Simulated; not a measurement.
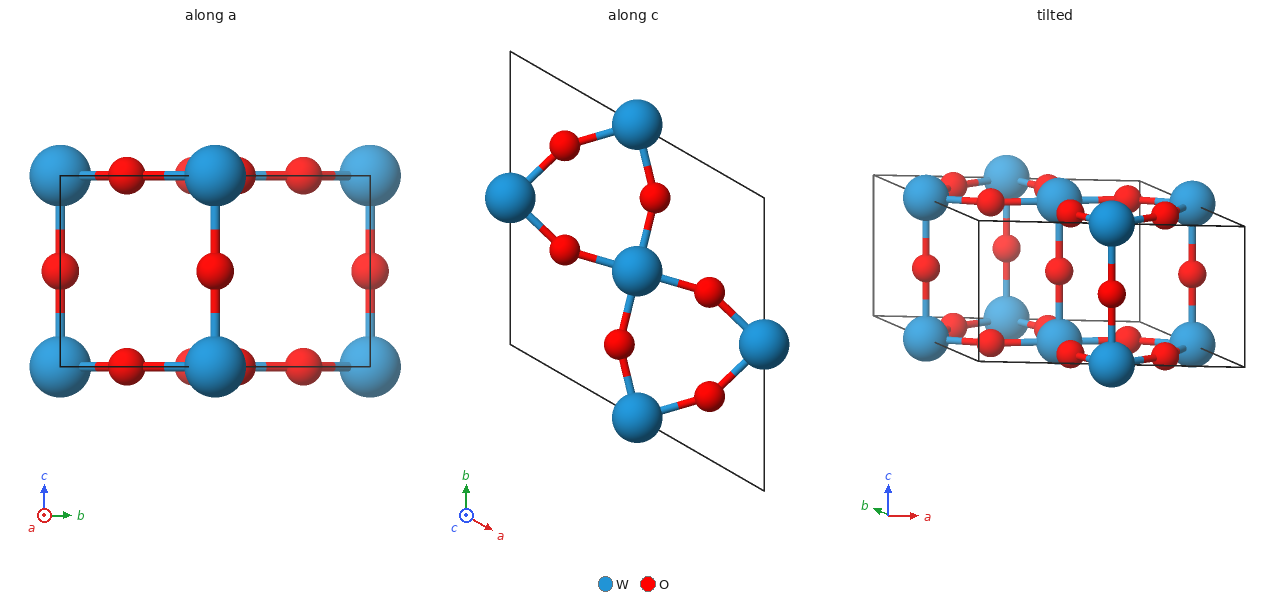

The image is a ball-and-stick drawing of a crystal, viewed along the a axis, along the c axis and slightly off an axis. One conventional unit cell is framed, with atoms on its boundary repeated.

Cell: a = 7.44 Å, b = 7.44 Å, c = 3.98 Å, α = 90.00°, β = 90.00°, γ = 120.00°.

> What is the chemical formula?

WO$_{3}$. The cell holds 3 W, 9 O, counting shared atoms by their share.

> What is the coordination of O?

Two W at about 1.9 to 2.0 Å.

> Describe the connectivity.

The bonds build a three-dimensional framework.

The structure was taken from a structure as deposited in the Crystallography Open Database. The cell was then strained or its atoms displaced on purpose. The atoms were relaxed in a fixed cell with DFT, PBE, plane-wave PAW, scalar-relativistic, frozen cores.

At this level of theory the cell isn't at rest (stretched, at -7 GPa), so its distances can differ from those at equilibrium, the more so the softer the solid.

Cost: the run behind this (12 atoms in its input) needed 8.4 s of wall time on 4 threads of Intel Xeon Platinum 8488C (Sapphire Rapids), with a peak memory of 0.72 GiB. The host was shared with other jobs. The program was a development build.
